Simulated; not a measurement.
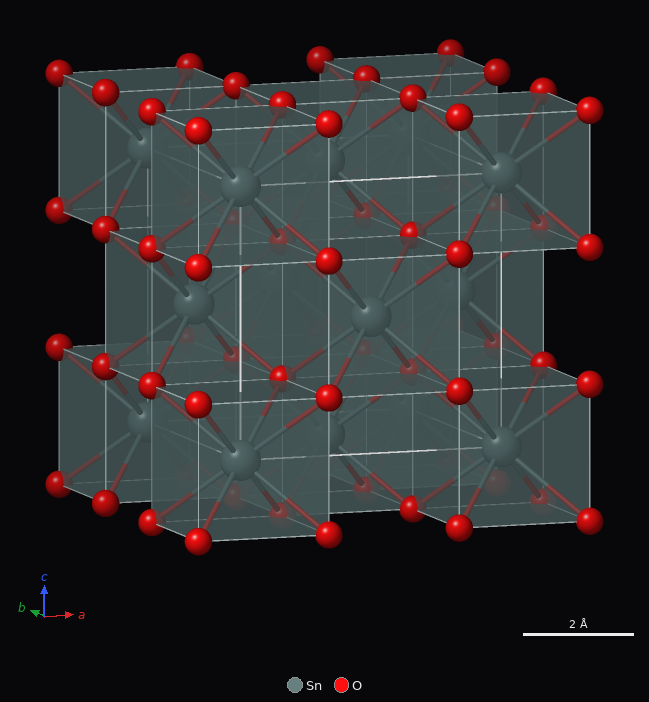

Figure 1. The input geometry (polyhedral view of the cell 4 times as large as that of the calculation, set on its symmetry axes, seen slightly off an axis; polyhedra are completed across the faces of the cell).

Run report: SnO2, geometry relaxation

The run: geometry relaxation of SnO2 (Fm-3m, 3 atoms in the cell). Method and program: DFT r2SCAN, scalar-relativistic, plane waves, PAW, no spin polarisation.

The structure derives from a Materials Project entry.

**The input**
```yaml
crystal:
  lattice:
    - [0.0, 2.533684305, 2.533684305]
    - [2.533684305, 0.0, 2.533684305]
    - [2.533684305, 2.533684305, 0.0]
  atoms:
    - { symbol: Sn, position: [0.0, 0.0, 0.0] }
    - { symbol: O, position: [0.25, 0.25, 0.25] }
    - { symbol: O, position: [0.75, 0.75, 0.75] }
basis:
  ecutwfc: 500
kpoints:
  mp_grid: { grid: [10, 10, 10] }
hamiltonian:
  xc: r2scan
scf:
  occupations: { method: gaussian, width: 0.02 }
output:
  forces: true
  stress: true
  eigenvalues: true
  write_density: true
  write_potential: true
  elf: true
  volumetric_format: npy
relax:
  adjacent_minimum: "off"
  f_tol: 0.005
  max_steps: 80
  cell: { stress_tol: 0.05 }
```

Run on 1 thread of Intel Xeon (Granite Rapids), 192 GiB of memory available, shared host.

Launch command:
```bash
dft run input.yaml --threads 1 --pin off --max-ram 2560MiB --backend cpu --events-out ev --progress --plain --runs-dir out
```

**Log**
```
Engine: dft, x86_64-unknown-linux-gnu
Pseudopotentials: kind: paw
Pseudopotential: Sn, paw, valence charge 14, recommended cutoff 500 eV (meta_gga), Sn.paw
Pseudopotential: O, paw, valence charge 6, recommended cutoff 500 eV (meta_gga), O.paw
Functional definition: r2SCAN
  parameter k0 = 0.174
  parameter k1 = 0.065
  parameter a1 = 4.9479
  exchange = r2scan_x(k0 = k0, k1 = k1, a1 = a1)
  correlation = r2scan_c
Crystal: 3 atoms, lattice volume = 32.530 Å³
Basis set: ecut = 500 eV, 869 PW (Γ), exchange–correlation on 108×108×108 points (64 copies of the dense FFT grid, shifted against one another)
Bands: 17, of which v1, the nominal top of the filled ones, is band 13 counted from 1 (12 counted from 0)
Symmetry: 48 space group operations
Space group: Fm-3m (ITA 225), of the structure as read, at distance tolerance 3.2e-5 Å
k-points: 47 of 1000
Non-local potential: Sn, projectors of the file, l = 0: 2, l = 1: 2, l = 2: 2, l = 3: 2
Non-local potential: O, projectors of the file, l = 0: 2, l = 1: 2, l = 2: 1
PAW form: soft (Blöchl's): semilocal exchange-correlation on the pseudo side does not see the compensation charge
PAW frozen core: Sn, regenerated for the run's functional (the file was generated under x = pbe(κ = 0.804, μ = 0.2195149727645171), c = pbe(β = 0.06672455060314922))
PAW frozen core: O, regenerated for the run's functional (the file was generated under x = pbe(κ = 0.804, μ = 0.2195149727645171), c = pbe(β = 0.06672455060314922))
PAW one-centre angular grid: Sn, 590 points (default); XC on 249 of its mesh's 2787 points in the sphere
PAW one-centre angular grid: O, 302 points (default); XC on 160 Gauss nodes
Initial density: superposition of atomic densities (neutral atoms: chi_scale 0, normalization atom), corrected by the library's trained network
Initial wavefunctions: pseudopotential atomic-orbital guess
Functional: x = r2scan, c = r2scan; τ floored in thin density (d = 2e-4 eV/Å³)
SCF iter   1: F=—  HF=-7175.309540 eV  |F-HF|=—  |Δ(HF+E_count)|=         —  Δρ=1.55e-2  dr2=7.71e-2  dr2_τ=1.45e-1  ethr=1.77e-3  ⟨swp⟩=5.9  Hψ=4042  notcnv=0
preconditioner: auto → none  [insulator: Δε(μ)=0.979 eV  Ē_g=21.218 eV  σ=0.020 eV  W_gap=1.00  n_scr=14 (ndim 8)  ℏωp=33.2 eV  f_vac=0.034  D(μ)=0.00/eV (n_scr^D=0)  ε∞_Penn≈3.4]
SCF iter   2: F=—  HF=-7175.373519 eV  |F-HF|=—  |Δ(HF+E_count)|=   6.40e-2  Δρ=8.31e-3  dr2=7.70e-3  dr2_τ=2.97e-3  ethr=2.96e-4  ⟨swp⟩=2.4  Hψ=1750  notcnv=0
SCF iter   3: F=—  HF=-7175.372492 eV  |F-HF|=—  |Δ(HF+E_count)|=   1.03e-3  Δρ=3.18e-3  dr2=1.72e-3  dr2_τ=1.18e-4  ethr=2.96e-5  ⟨swp⟩=2.0  Hψ=1258  notcnv=0
SCF iter   4: F=—  HF=-7175.372393 eV  |F-HF|=—  |Δ(HF+E_count)|=   9.94e-5  Δρ=1.24e-3  dr2=2.05e-4  dr2_τ=1.37e-5  ethr=6.60e-6  ⟨swp⟩=1.0  Hψ=799  notcnv=0
SCF iter   5: F=—  HF=-7175.372387 eV  |F-HF|=—  |Δ(HF+E_count)|=   5.33e-6  Δρ=2.94e-4  dr2=9.95e-6  dr2_τ=8.35e-7  ethr=7.87e-7  ⟨swp⟩=1.0  Hψ=799  notcnv=0
SCF iter   6: F=—  HF=-7175.372389 eV  |F-HF|=—  |Δ(HF+E_count)|=   1.53e-6  Δρ=4.85e-5  dr2=3.20e-7  dr2_τ=2.51e-8  ethr=3.83e-8  ⟨swp⟩=1.1  Hψ=830  notcnv=0
SCF iter   7: F=-7175.372389 eV  HF=-7175.372389 eV  |F-HF|=2.00e-11  |Δ(HF+E_count)|=   1.89e-8  Δρ=2.57e-6  dr2=7.88e-10  dr2_τ=4.95e-11  ethr=3.85e-10  ⟨swp⟩=9.1  Hψ=5220  notcnv=0
SCF 1 converged in 7 iterations: F = -7175.372389 eV  dr2 = 7.88e-10
  greatest PAW one-centre occupation: 0.995 electrons in one spin orbital (limit 2), on the Sn atom at site 0 (counted from 0), in its partial waves of l = 2
relax step   1: F+E_penalty+E_count = -7175.37238873 eV  Δ(F+E_penalty+E_count) = +0.000e0 eV  max|allowed force component| = 5.397e-18 eV/Å  Δτ_max = 0.0000 Å  P = -0.033 GPa  Ω = 32.530 Å³  (7 SCF iters, dr2 threshold 1.00e-7 eV, accepted)
Initial density: handed on by an earlier stage of this run
Initial wavefunctions: pseudopotential atomic-orbital guess (no wavefunctions were taken with the density)
iter 1 solved again at ethr=2.32e-8 eV; its pass at ethr=3.10e-3 eV (dr2=6.03e-6 eV) is discarded
SCF iter   1: F=—  HF=-7175.372389 eV  |F-HF|=—  |Δ(HF+E_count)|=         —  Δρ=2.62e-6  dr2=8.17e-10  dr2_τ=4.88e-11  ethr=2.32e-8  ⟨swp⟩=4.3  Hψ=6481  notcnv=0
preconditioner: auto → none  [insulator: Δε(μ)=0.843 eV  Ē_g=21.198 eV  σ=0.020 eV  W_gap=1.00  n_scr=14 (ndim 8)  ℏωp=33.2 eV  f_vac=0.040  D(μ)=0.00/eV (n_scr^D=0)  ε∞_Penn≈3.5]
SCF iter   2: F=—  HF=-7175.372389 eV  |F-HF|=—  |Δ(HF+E_count)|=   1.02e-7  Δρ=1.05e-6  dr2=2.04e-10  dr2_τ=1.37e-11  ethr=3.14e-12  ⟨swp⟩=2.5  Hψ=1459  notcnv=0
SCF iter   3: F=—  HF=-7175.372389 eV  |F-HF|=—  |Δ(HF+E_count)|=  5.00e-11  Δρ=6.06e-7  dr2=5.80e-11  dr2_τ=9.52e-12  ethr=1.00e-12  ⟨swp⟩=2.0  Hψ=1077  notcnv=0
SCF iter   4: F=-7175.372389 eV  HF=-7175.372389 eV  |F-HF|=9.09e-13  |Δ(HF+E_count)|=  2.73e-12  Δρ=3.94e-8  dr2=2.26e-13  dr2_τ=3.57e-14  ethr=1.00e-12  ⟨swp⟩=5.8  Hψ=3302  notcnv=0
SCF 2 converged in 4 iterations: F = -7175.372389 eV  dr2 = 2.26e-13
relax step   2: F+E_penalty+E_count = -7175.37238873 eV  Δ(F+E_penalty+E_count) = -1.191e-10 eV  max|allowed force component| = 3.855e-18 eV/Å  Δτ_max = 0.0000 Å  P = -0.033 GPa  Ω = 32.530 Å³  stress off target by 3.28e-2 GPa  SCF on the basis re-selected at this cell (its energy is not comparable with the rows above)  (4 SCF iters)
```

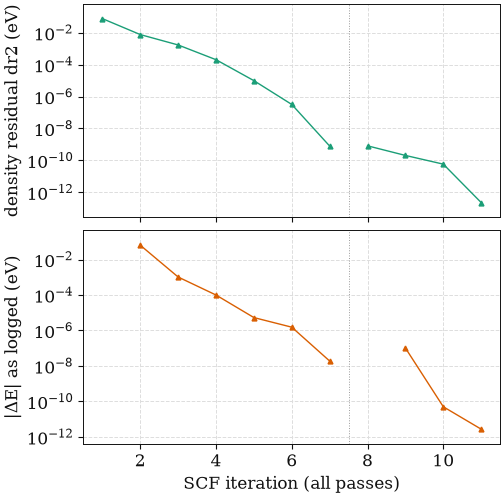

Figure 2. Convergence of the self-consistent field: density residual dr2 and size of the energy change against the SCF iteration. The dotted lines part the SCF passes of the relaxation: geometry steps, rejected trials and re-solves on a re-selected basis. The passes take 7 and 4 iterations.

```
basis re-selected at this cell: Δ(F+E_penalty+E_count) = -1.191e-10 eV, ΔP = -0.000 GPa vs the last step (what re-selecting the basis moved, of the pressure what is left beyond the Pulay correction that the steps carried, after the strain that the cell walked since its last selection, with what the two solves' SCF thresholds leave and, on support functions, any second-order correction that the steps lacked; it is no measure of the basis error at this ecutwfc). This SCF's stress stands 3.28e-2 GPa from its target on what of the cell is left free (relax.cell.stress_tol is 5.00e-2 GPa) and its largest allowed force component is 3.85e-18 eV/Å (relax.f_tol is 5.00e-3 eV/Å): within both
SCF converged after 4 iterations
Free energy (F): -7175.372389 eV
Harris-Foulkes:  -7175.372389 eV  (|F-HF|=9.09e-13)
Internal energy: -7175.372389 eV  (E = F + TS)
E sigma→0 (E₀):  -7175.372389 eV
Fermi energy:    11.842151 eV
--- Per-component energies (eV) ---
  E_band       = -27.226956
  E_kinetic    = 544.568183
  E_local      = -1183.175234  (includes V_loc(G=0)·N_el)
  E_nonlocal   = 65.607417
  E_hartree    = 648.269056
  E_xc         = -518.521459
  E_vxc        = -311.980218  (∫ρ·V_xc dr)
  E_paw        = -4492.650686  (= ΣΔE_a)
  E_vpaw       = -458.181954  (= ΣTr[D̂ρ^β])
  E_aug_tail   = 0.002111  (compensation charges beyond the density's cutoff)
  E_vtau       = 19.394632  (kinetic-family band-sum trace: ∫τ·v_τ [+ j·A + Jᵃ·Aᵃ] dr)
  E_ewald      = -2240.143214
  E_core_change = 0.671438  (= ΣΔE_core)
  E_smearing   = -0.000000  (= −TS)
  E_closure    = 0.000000  (closes the sum)
  Σ components = -7175.372389   (vs F -7175.372389, Δ=0.00e0)
--- Forces (eV/Å), atoms counted from 1 ---
  atom   1  Sn     0.00000000    -0.00000000     0.00000000
  atom   2  O     -0.00000000    -0.00000000     0.00000000
  atom   3  O     -0.00000000     0.00000000     0.00000000
  max |Σ_I F_I| component: 9.25e-18 eV/Å
--- Stress (GPa, compression-positive) ---
       -0.032780      -0.000000       0.000000
        0.000000      -0.032780       0.000000
       -0.000000      -0.000000      -0.032780
  P = ⅓ Tr σ = -0.0328 GPa (-0.328 kbar)
--- Band table (eV; the first three rows and the last of 47) ---
  k-point 0: bands = ["-9.7688", "-9.7688", "-9.7688", "-9.6134", "-9.6134", "-9.2560", "-5.3867", "8.4021", "8.4021", "8.4021", "9.9975", "9.9975", "9.9975", "12.2632", "19.3205", "19.3205", "19.3205"]
  k-point 1: bands = ["-9.8241", "-9.7605", "-9.7605", "-9.6138", "-9.6138", "-9.1490", "-5.3661", "8.0613", "8.3524", "8.3524", "9.3793", "9.9237", "9.9237", "13.1497", "19.1702", "19.5820", "19.5820"]
  k-point 2: bands = ["-9.9841", "-9.7417", "-9.7417", "-9.6118", "-9.6118", "-8.8057", "-5.3703", "7.1765", "8.2303", "8.2303", "8.6344", "9.7313", "9.7313", "14.6008", "19.0683", "20.3095", "20.3095"]
  k-point 46: bands = ["-10.2557", "-10.0103", "-9.6625", "-9.5963", "-9.5935", "-6.6548", "-5.9363", "3.2415", "5.2934", "7.4340", "9.0305", "11.1008", "11.4200", "16.4221", "21.1606", "21.3839", "22.8460"]
--- Relaxed structure (1 steps of the walk, 1 accepted, 1 SCFs on fresh bases) ---
  F+E_penalty+E_count = -7175.37238873 eV   max|allowed force component| = 3.855e-18 eV/Å   (the final SCF, on the basis selected at the relaxed cell)
  cell:  # Å, volume = 32.5303 Å³
    - [0.0, 2.533684305, 2.533684305]
    - [2.533684305, 0.0, 2.533684305]
    - [2.533684305, 2.533684305, 0.0]
  atoms:
    - { symbol: Sn, position: [0.0, 0.0, 0.0] }
    - { symbol: O, position: [0.25, 0.25, 0.25] }
    - { symbol: O, position: [0.7500000000000001, 0.7500000000000001, 0.7500000000000001] }
```

**Trajectory as extended XYZ (Å, eV, eV/Å), 2 frames, from step=1 to step=2**
```
3
Lattice="0.0000 2.5337 2.5337 2.5337 0.0000 2.5337 2.5337 2.5337 0.0000" Properties=species:S:1:pos:R:3:forces:R:3 step=1 energy=-7175.37239 pressure_GPa=-0.03
Sn    0.0000    0.0000    0.0000    0.0000   0.0000   0.0000
O     1.2668    1.2668    1.2668    0.0000   0.0000   0.0000
O     3.8005    3.8005    3.8005    0.0000   0.0000   0.0000
3
Lattice="0.0000 2.5337 2.5337 2.5337 0.0000 2.5337 2.5337 2.5337 0.0000" Properties=species:S:1:pos:R:3:forces:R:3 step=2 energy=-7175.37239 pressure_GPa=-0.03
Sn    0.0000    0.0000    0.0000    0.0000   0.0000   0.0000
O     1.2668    1.2668    1.2668    0.0000   0.0000   0.0000
O     3.8005    3.8005    3.8005    0.0000   0.0000   0.0000
```

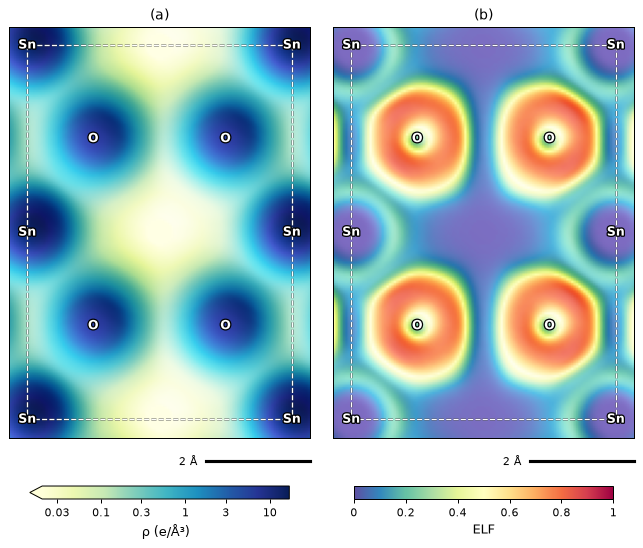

Figure 3. (a) valence pseudo-density; (b) ELF on the (110) plane of the conventional cell. Atoms in the plane: Sn and O. Sn–O (2.19 Å): ρ is about 0.5 e/Å³ halfway; the ELF is about 0.20 at the midpoint. Away from the nuclei the density in this plane falls to 0.02 e/Å³ at its lowest. The plotted fields are those of the smooth pseudo-waves, so they aren't physical inside the PAW spheres.

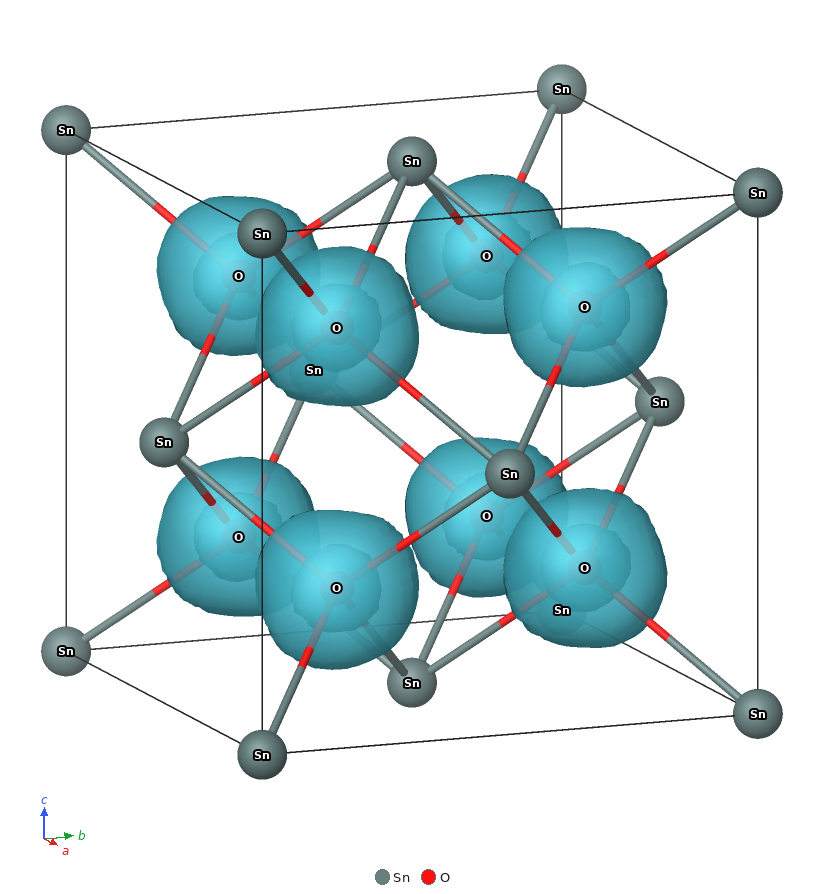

Figure 4. Isosurface of the ELF at 0.75 (cyan), seen slightly off an axis. Only the valence region is drawn (cores and ρ < 0.01 e/Å³ removed). Sticks mark near contacts. The outline is the cell set on symmetry axes. Profiles from the grid: Sn–O (2.19 Å): the ELF is about 0.20 at the midpoint.

**Results in brief**

- outcome: converged
- space group (tolerance 0.01 Å): Fm-3m (225)
- electrons treated: 26
- free energy: −7175.3724 eV
- Fermi energy: 11.842 eV
- gap on the k-point mesh: 0.84 eV
- pressure: −0.03 GPa
- final volume: 32.53 Å³
- largest force (length of the vector) at the end: under 0.001 eV/Å
- final cell: a = 3.583 Å, b = 3.583 Å, c = 3.583 Å, α = 60.00°, β = 60.00°, γ = 60.00°
- wall time: 4.1 s
- peak memory: 0.46 GiB
